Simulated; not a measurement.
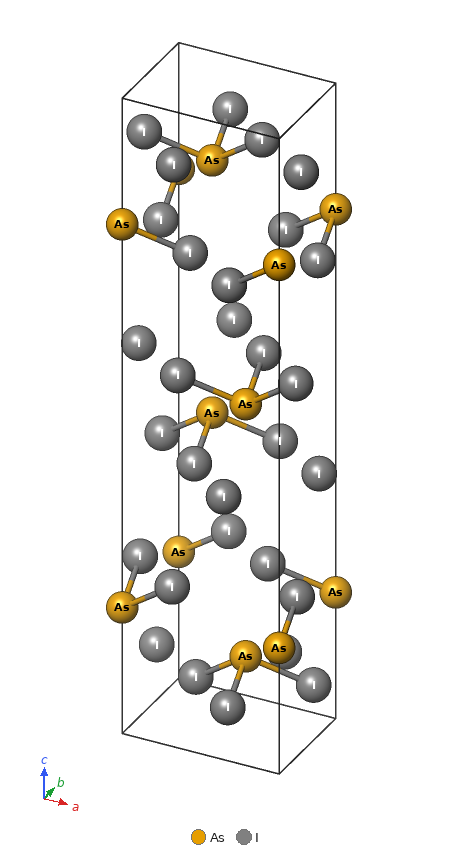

Ball-and-stick representation of a periodic structure, projected slightly off an axis. The edges of the conventional unit cell are marked.

Bonds shown: As–I up to 2.99 Å (cut-off distances).

The composition is AsI$_{3}$.

What lies around I?

Answer. Each I has one As.

To which atoms is each As bonded?

Answer. Each As has three I in a trigonal pyramidal arrangement.

Describe the connectivity.

Answer. The bonds build separate AsI3 groups.

Note that this is a structure as deposited in the Crystallography Open Database, scaled to 99.4 % of the listed volume, and that it hasn't been relaxed. It went into a calculation with the program.

At this level of theory the cell isn't at rest (force components up to 0.7 eV/Å), so its distances can differ from those at equilibrium, the more so the softer the solid.

Timing: the run behind this (8 atoms in its input) took 3.2 min of wall time on one thread (processor not recorded). The program was a development build.
